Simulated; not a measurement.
ZrO2

```cif
data_structure
_symmetry_space_group_name_H-M 'P 1'
_symmetry_Int_Tables_number 1
_cell_length_a 4.9993
_cell_length_b 5.0691
_cell_length_c 5.1709
_cell_angle_alpha 90.000
_cell_angle_beta 99.406
_cell_angle_gamma 90.000
_cell_volume 129.28
loop_
_atom_site_label
_atom_site_type_symbol
_atom_site_fract_x
_atom_site_fract_y
_atom_site_fract_z
_atom_site_occupancy
Zr1 Zr 0.72240 0.96055 0.79037 1
Zr2 Zr 0.72240 0.53945 0.29037 1
Zr3 Zr 0.27760 0.46055 0.70963 1
Zr4 Zr 0.27760 0.03945 0.20963 1
O1 O 0.08919 0.12722 0.81088 1
O2 O 0.08919 0.37278 0.31088 1
O3 O 0.55734 0.26055 0.01253 1
O4 O 0.44266 0.76055 0.48747 1
O5 O 0.55734 0.23945 0.51253 1
O6 O 0.44266 0.73945 0.98747 1
O7 O 0.91081 0.62722 0.68912 1
O8 O 0.91081 0.87278 0.18912 1
```

Space group P2₁/c; a structure from a database of computed crystals, not necessarily the ambient phase; started from the database structure prototype, which need not be the ambient phase; changed on purpose from its base cell (hydrostatic strain -3.0%); computed pressure about 16 GPa in this cell.

Level of theory: DFT, HSE06, plane waves, PAW.

**What can the converged valence pseudo-density and electron localisation function tell about the bonding?**

Zr–O (2.09 Å): ρ at the midpoint is about 0.69 e/Å³; the ELF peaks at about 0.85 in the valence shell of O, 0.6 Å from its nucleus, and drops to about 0.20 between the two atoms (no shared electron pair shows on this line).
Zr–O (2.17 Å): the density is about 0.56 e/Å³ at the midpoint; the ELF peaks at about 0.80 in the valence shell of O, 0.6 Å from its nucleus, and drops to about 0.20 between the two atoms; no localised pair shows between them.

**Metal or insulator at this level of theory?**

It is gapped, with a Kohn–Sham gap of 5.7 eV on the k-point mesh, an upper bound to the gap of this method.

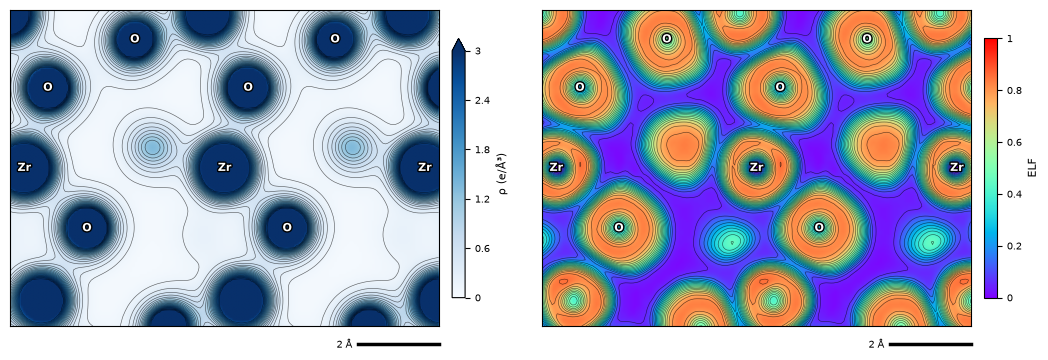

Computed valence pseudo-density and electron localisation function on the (011̄) plane of the conventional cell, in this order. Atoms just off the plane (Zr, 0.3 Å away and O, 0.7 Å away) can leave unmarked features too.

The density is the valence pseudo-density of a PAW calculation; it isn't the true density close to the nuclei.

Run time: the HSE06 single point behind this (12 atoms in its input) needed 82 s on one NVIDIA H100 GPU, with 2 threads of AMD EPYC 7R13 (Zen 3). The host was shared, and the program was a development build.
